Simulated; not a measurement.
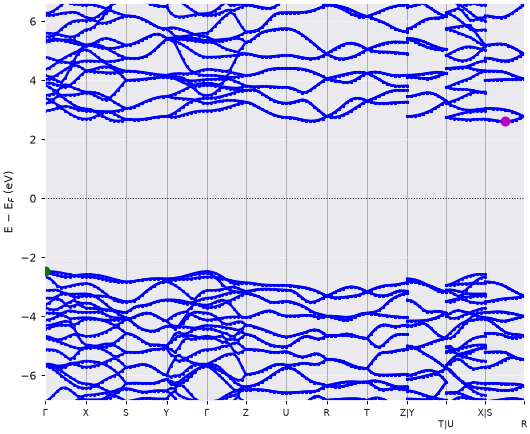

Describe the figure.

Band structure of HfO2, space group Pca2_1, 12 atoms in the cell (a = 5.22 Å, b = 5.00 Å, c = 5.03 Å, α = 90.00°, β = 90.00°, γ = 90.00°). Computed with an electronic-structure code: PBEsol, Hf d U = 3.5 eV, built-in PAW, no spin polarisation, no spin-orbit coupling, 5×6×5 k mesh, 420 eV cutoff, Fermi-Dirac smearing of 0.05 eV. Energies are counted from the Fermi level.

The bands leave a gap. The gap along this path is 5.08 eV and indirect, from the valence-band top at Γ to the conduction-band bottom between S and R; the smallest direct gap is 5.25 eV, between U and X. Points of the k mesh off the path narrow it to 5.00 eV. At S the lowest conduction band lies only 0.07 eV higher. The top valence level at Γ is a single band, not degenerate (spin aside). The next level lies only 0.06 eV lower. The top valence band spans 0.8 eV and the lowest conduction band 0.7 eV. The direct gaps are 6.08 eV at R, 6.12 eV at Z and 5.69 eV at U.

Spin-orbit coupling is left out, which matters for Hf. The PAW data sets were made with another functional. The cell is at 7 GPa in this functional. The usual form of HfO2 is monoclinic. In reduced coordinates of the cell that was run, X is (0, 0.5, 0), S is (0, 0.5, 0.5), Y is (0, 0, 0.5), Z is (0.5, 0, 0), U is (0.5, 0.5, 0), R is (0.5, 0.5, 0.5) and T is (0.5, 0, 0.5).

Time and hardware: the PBEsol+U band structure behind this (12 atoms in its input) took 2.3 min on 2 threads of Intel Xeon Platinum 8259CL (Skylake/Cascade Lake), with a peak memory of 1.9 GiB. Command: `dft run input.yaml --threads 2 --pin off --max-ram 5120MiB --backend cpu --events-out ev --progress --plain --runs-dir out`. The host was shared, and the program was a development build.
